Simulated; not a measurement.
Cu3N

```
Cu N
1.0
     3.66763    0.00000    0.00000
     0.00000    3.66763    0.00000
     0.00000    0.00000    3.66763
Cu N
3 1
Direct
  0.50000 0.00000 0.00000
  0.00000 0.50000 0.00000
  0.00000 0.00000 0.50000
  0.00000 0.00000 0.00000
```

Space group Pm-3m; changed on purpose from its base cell (volume × 0.88); computed pressure about 20 GPa in this cell; computed without spin polarisation.

Computed with DFT PBE, scalar-relativistic, plane waves, PAW.

In a PAW calculation such maps are meaningful between the atoms, not at the nuclei.

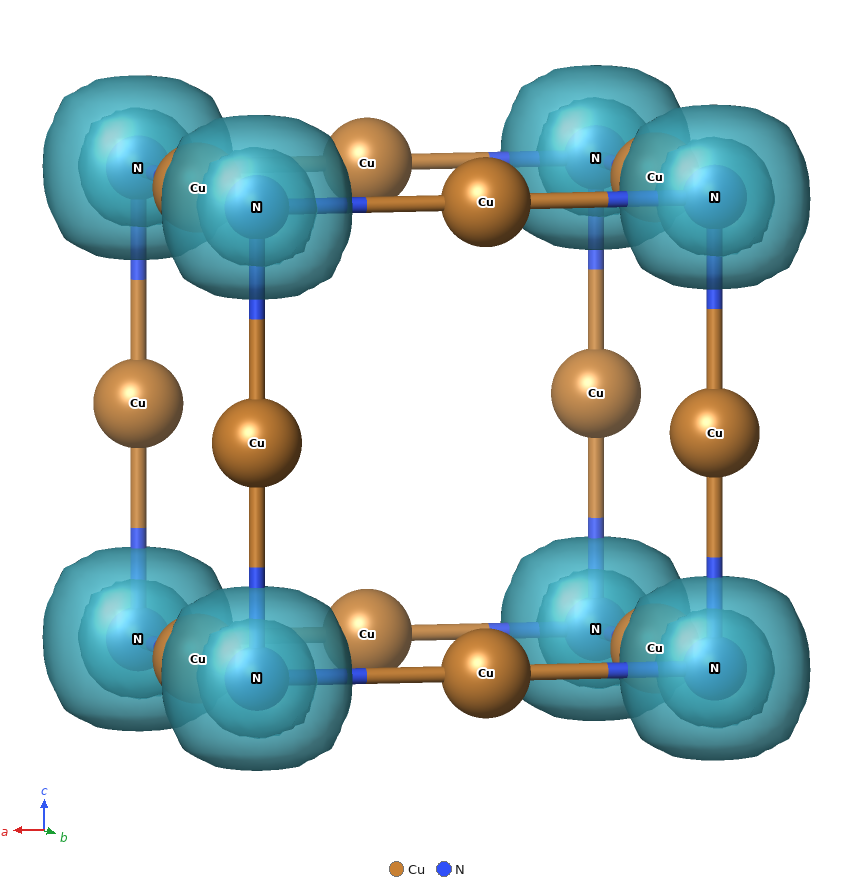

Figure 1. Isosurface of the ELF at 0.7 (cyan), seen at an oblique angle. Only the valence region is drawn (cores and ρ < 0.01 e/Å³ removed). Sticks mark near contacts.

Question: What do the ELF domains correspond to?

Answer: At this value the surface marks out one region wrapped around N (its valence shell), counted in one cell of 4 atoms. Regions shared between cells count once. Along the contacts the grid gives the following. Cu–N (1.83 Å): the ELF peaks at about 0.80 in the valence shell of N, 0.6 Å from its nucleus, and is about 0.30 at the midpoint.

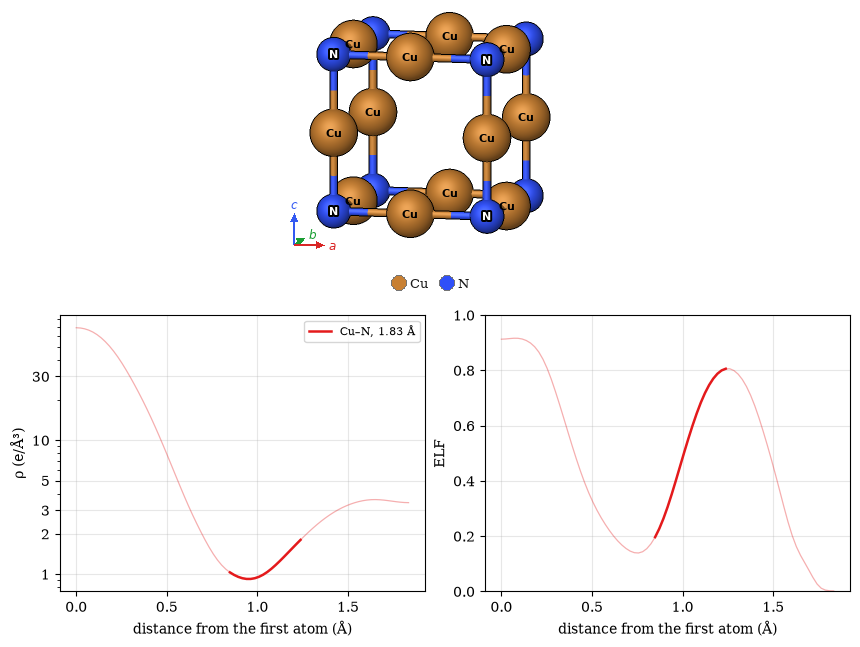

Figure 2. Valence pseudo-density and electron localisation function along straight lines between neighbouring atoms. Thin, pale parts lie inside the atomic spheres. The structure is drawn too.

Question: What can be read from the curves?

Answer: Cu–N (1.83 Å): ρ at the midpoint is about 0.93 e/Å³; the ELF peaks at about 0.80 in the valence shell of N, 0.6 Å from its nucleus, and is about 0.30 at the midpoint.

Question: Does the calculation give a band gap?

Answer: It has no gap at the Fermi level in this calculation; for some compounds with open d or f shells that is a failure of the functional, or of the magnetic order tried, and not a property.

Timing: the PBE single point behind this (4 atoms in its input) took 8.9 s of wall time on one thread of Arm Neoverse V2. Command: `dft run input.yaml --threads 1 --pin off --max-ram 2560MiB --backend cpu --events-out ev --progress --plain --runs-dir out`. The host was shared, and the program was a development build.
